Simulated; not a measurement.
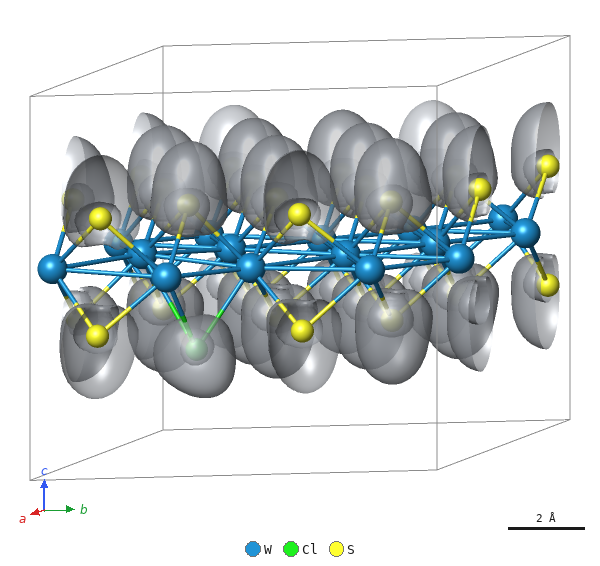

The picture shows: W12S23Cl (cell charge −1, with a compensating background) (cell with a defect). Isosurface of the ELF at 0.75 (grey), seen slightly off an axis. Core shells and regions of very low density are left out. Sticks mark near contacts.

The calculation used an electronic-structure code, DFT PBE+D3(BJ), scalar-relativistic, plane waves, PAW.

> What do the ELF domains correspond to?

At this value the surface marks out one region wrapped around Cl (its valence shell) and 23 regions wrapped around S (the valence shell of each), counted in one cell of 36 atoms. Counts are for one cell; the picture repeats the cell along the surface.

Values along the shortest contacts:
W–S (2.36 Å): the ELF peaks at about 0.85 in the valence shell of S, 0.8 Å from its nucleus, and is about 0.45 at the midpoint. W–Cl (2.60 Å): the ELF peaks at about 0.85 in the valence shell of Cl, 0.8 Å from its nucleus, and is about 0.30 at the midpoint.

Timing: the PBE+D3(BJ) relaxation behind this (36 atoms in its input) took 19 min on 4 threads of Intel Xeon Platinum 8259CL (Skylake/Cascade Lake), with a peak memory of 7 GiB. The host was shared, and the program was a development build.
